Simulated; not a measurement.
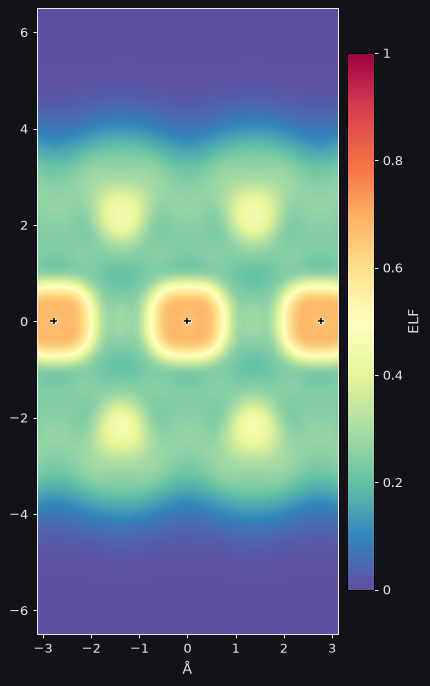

The ELF on a plane through atoms (crosses mark nuclei in the plane).

Method: DFT PBE+D3(BJ), scalar-relativistic, plane waves, PAW.

Candidates:
A. Pt (slab), a = 5.56 Å, b = 5.56 Å, c = 20.54 Å, α = 90.00°, β = 90.00°, γ = 120.00°. 
B. Ga2As2H (slab), a = 8.03 Å, b = 5.68 Å, c = 23.29 Å, α = 90.00°, β = 90.00°, γ = 90.00°. Relaxed with some atoms or directions held in place (force components of up to 0.6 eV/Å remain).
C. Ga8As8H4RuO4 (slab), a = 8.03 Å, b = 5.68 Å, c = 27.76 Å, α = 90.00°, β = 90.00°, γ = 90.00°. Relaxed with some atoms or directions held in place (force components of up to 0.6 eV/Å remain); computed without spin polarisation.

> Which system is this?

Candidate A: Pt on the (100) plane of the calculation cell, a cut from vacuum to vacuum, which holds Pt. Pt–Pt (2.78 Å): the ELF is about 0.30 at the midpoint: no localised pair shows between them.

Cost: 3 timed runs behind this (PBE+D3(BJ) relaxation; inputs of 12 to 25 atoms) took 22 s to 16 min of wall time each, on 4 to 8 threads of various AMD EPYC, Arm Neoverse and Intel Xeon processors. The hosts were shared, and the program was a development build.
